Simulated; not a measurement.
Start from this file.

```
CELL_PARAMETERS angstrom
5.98636 0.00000 0.00000
0.00000 5.98636 0.00000
0.00000 0.00000 5.98636
ATOMIC_POSITIONS crystal
Si 0.00000 0.00000 0.00000
Ge 0.25000 0.25000 0.25000
Si 0.00000 0.50000 0.50000
Ge 0.25000 0.75000 0.75000
Si 0.50000 0.00000 0.50000
Ge 0.75000 0.25000 0.75000
Si 0.50000 0.50000 0.00000
Ge 0.75000 0.75000 0.25000
```

**Give a crystallographic description of this input.**

It has the composition SiGe. Space group: F-43m (No. 216). Lattice: face-centred cubic. Among the common structure types it is zinc blende (sphalerite type). With Z = 4, the cell contains 4 Si, 4 Ge. The polyhedra are GeSi4 tetrahedra; they share corners. The neighbours of Si are four Ge in a tetrahedral arrangement at 2.59 Å. The Ge atoms are each bonded to four Si in a tetrahedral arrangement at 2.59 Å. The bonds build a three-dimensional framework.

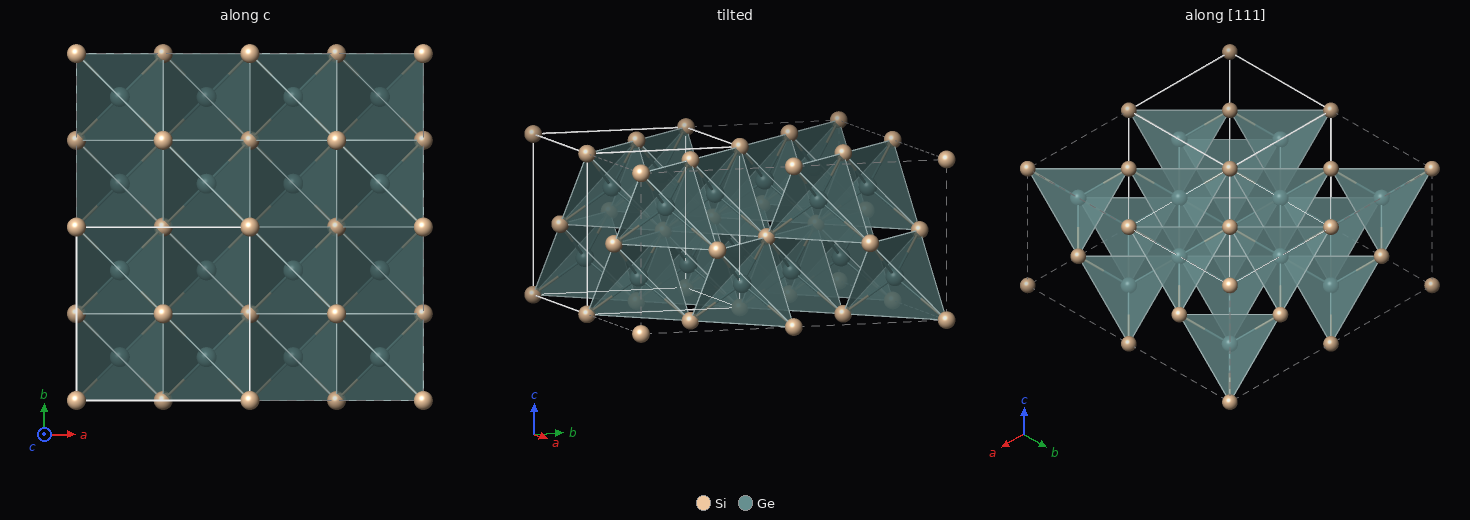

This polyhedral model is shown along the c axis, slightly off an axis and along [111]. The picture spans 2×2×1 cells, one conventional unit cell being drawn with solid lines.

Provenance: a structure listed in the Materials Project. The cell was then strained or its atoms displaced on purpose. A calculation with the program used it as input.

At this level of theory the cell isn't at rest (stretched, at -12 GPa), so its distances can differ from those at equilibrium, the more so the softer the solid.

Time and hardware: the LDA single point behind this (2 atoms in its input) needed 4.6 s on one thread (processor not recorded). The program was a development build.
